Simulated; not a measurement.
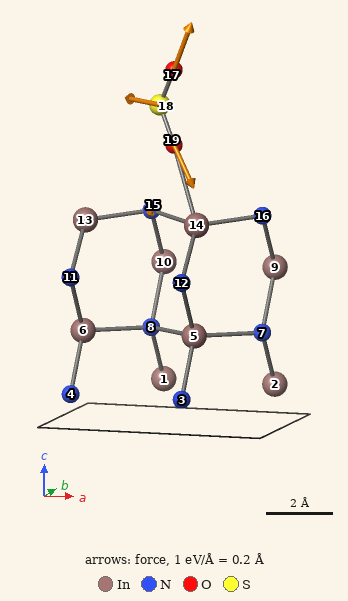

Starting geometry of a slab of composition In$_{8}$SN$_{8}$O$_{2}$ (cut from the F-43m phase) with the computed forces as orange arrows. Style: ball-and-stick. Shown: the cell of the calculation, outlined in the plane, without the vacuum (origin shifted), slightly off an axis.

Case: 1 SO2 a cell, upright, over a bridge N-In site. The slab is the (1 1 0) face of InN with SO2 on it. 8 atoms are held fixed.

Level of theory: DFT PBE, scalar-relativistic, plane waves, PAW.

The input:
```yaml
crystal:
  lattice:
    - [7.1401979597, 0.0, 0.0]
    - [0.0, 5.0488823963, 0.0]
    - [0.0, 0.0, 25.6858484698]
  atoms:
    - { symbol: In, position: [0.25, 0.5, 0.3114555475] }
    - { symbol: In, position: [0.75, 0.5, 0.3114555475] }
    - { symbol: "N", position: [0.5, 0.75, 0.3114555475] }
    - { symbol: "N", position: [0.0, 0.75, 0.3114555475] }
    - { symbol: In, position: [0.5, 0.0, 0.3809509933] }
    - { symbol: In, position: [0.0, 0.0, 0.3809509933] }
    - { symbol: "N", position: [0.75, 0.25, 0.3809509933] }
    - { symbol: "N", position: [0.25, 0.25, 0.3809509933] }
    - { symbol: In, position: [0.75, 0.5055078319, 0.452453988] }
    - { symbol: In, position: [0.25, 0.5055078319, 0.452453988] }
    - { symbol: "N", position: [0.0, 0.7486629577, 0.4523434779] }
    - { symbol: "N", position: [0.5, 0.7486629577, 0.4523434779] }
    - { symbol: In, position: [0.0, 0.0465433457, 0.513037183] }
    - { symbol: In, position: [0.5, 0.0465433457, 0.513037183] }
    - { symbol: "N", position: [0.25, 0.2547121612, 0.5219045297] }
    - { symbol: "N", position: [0.75, 0.2547121612, 0.5219045297] }
    - { symbol: O, position: [0.375, 0.1506277535, 0.6959575693] }
    - { symbol: S, position: [0.2954143085, 0.2219607941, 0.6505901756] }
    - { symbol: O, position: [0.375, 0.1506277535, 0.6052188887] }
basis:
  ecutwfc: 420
kpoints:
  mp_grid: { grid: [3, 4, 1] }
hamiltonian:
  xc: pbe
scf:
  occupations: { method: gaussian, width: 0.1 }
output:
  forces: true
  eigenvalues: true
  write_density: true
  write_potential: true
  elf: true
  volumetric_format: npy
relax:
  adjacent_minimum: "off"
  f_tol: 0.04
  max_steps: 100
  constraints: [{ sites: [0, 1, 2, 3, 4, 5, 6, 7] }]
efield:
  axis: 3
  dipole_correction: true
  ramp_width: 0.04
```

Run as
```bash
dft run input.yaml --threads 4 --pin off --max-ram 10240MiB --backend cpu --events-out ev --progress --plain --runs-dir out
```

### What follows when this structure is relaxed?

It isn't relaxed: the largest force vector, on O17, is 9.01 eV/Å. The final displacements run against the starting forces (cosine between the two patterns −0.36). Over 28 accepted moves (29 points after the start) the energy falls by 2.914 eV per cell of the calculation. The largest force component goes from 7.9 to 0.033 eV/Å. The line search rejected the trial step at point 28 of the run, counted from 0. O17 moves most: 3.33 Å at 41° to the normal (−c side). Largest moves by element: O 3.33 Å, S 1.64 Å, In 0.22 Å, N 0.13 Å. The cell stays as it was. Among the contacts that change: In13–O17 5.433 → 2.188 Å, N15–S18 3.325 → 1.748 Å, In14–O19 2.584 → 2.185 Å, S18–O19 1.346 → 1.545 Å. New bonds form: In13–O17 (5.43 → 2.19 Å), N15–S18 (3.33 → 1.75 Å). Among the angles between lasting bonds that change: In14–O19–S18 173.6° → 99.1°, O17–S18–O19 120.0° → 107.4°, In13–N16–In14 117.9° → 107.4°. The run took 16 min on 4 threads of Arm Neoverse V1 (shared host), peak memory 2.4 GiB.

Limits of the set-up: the periodic images lie only 5.0 Å apart, so the values are limited by the cell's size.
